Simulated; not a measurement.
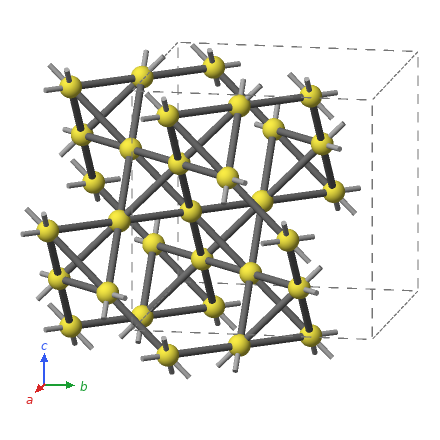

The picture shows a finite piece of the underlying net of a crystal structure, nodes on the atoms' positions. Nodes are coloured by topological kind. Short stubs are edges that leave the cut-out.

Question: Classify the net: periodicity, connectivity, name.

Answer: A uninodal 6-connected, three-periodic net. It is the crs net, known from the B net of the cubic Laves phase and of pyrochlore.

Question: Give point symbol and coordination sequence.

Answer: 3^6.6^6.7^3, sequence 6, 18, 48, 78.

Where the net comes from. SrRh₂ (space group Fd-3m, No. 227): coordinates from a relaxation with DFT PBE+D3(BJ), scalar-relativistic, plane waves, PAW. Bonds are taken as Rh–Rh below 3 Å; Sr is left out of the net, as the electropositive filling of the structure. Atoms with one bond or none are removed and atoms with two bonds are replaced by edges, until no such atom is left. Rh is a 6-connected node.

The PBE+D3(BJ) cell relaxation behind this (6 atoms in its input) needed 70 s on one thread of Arm Neoverse V1, with a peak memory of 0.43 GiB. The host was shared with other jobs. The program was a development build.
